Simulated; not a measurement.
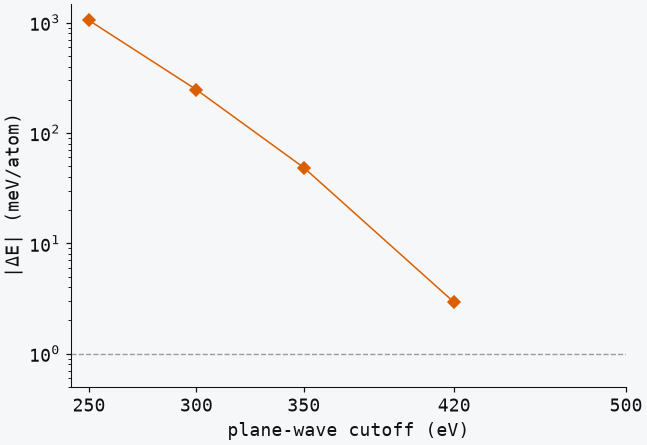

One cell, run at 5 values of the plane-wave cutoff (density cutoff scaled with it).
KScO2 (R-3m, 4 atoms in the cell); the program, DFT PBEsol, scalar-relativistic, plane waves, PAW; 9×9×9 k-mesh, Gaussian smearing of 0.02 eV.
ΔE is the free energy less its value at the largest setting, 500 eV.
Dashed lines or grey bands mark the tolerance: 1 meV/atom.
The atoms sit off their equilibrium sites.

Question: What is enough for the free energy to 1 meV/atom?

Answer: The free energy at the last setting but one, 420 eV, is still more than 1 meV/atom from the largest setting's value, so the scan doesn't show it converged. It is off by 1000 meV/atom at 250 eV, 48 meV/atom at 350 eV and 2.9 meV/atom at 420 eV (always above it). The smaller bases give higher energies, which fall towards the limit as the basis grows.

Cost: 5 timed runs behind this (PBEsol single point; inputs of 4 atoms) took 1.8 to 4 s of wall time each (median 2.2 s), on 2 threads (processor not recorded). The program was a development build.
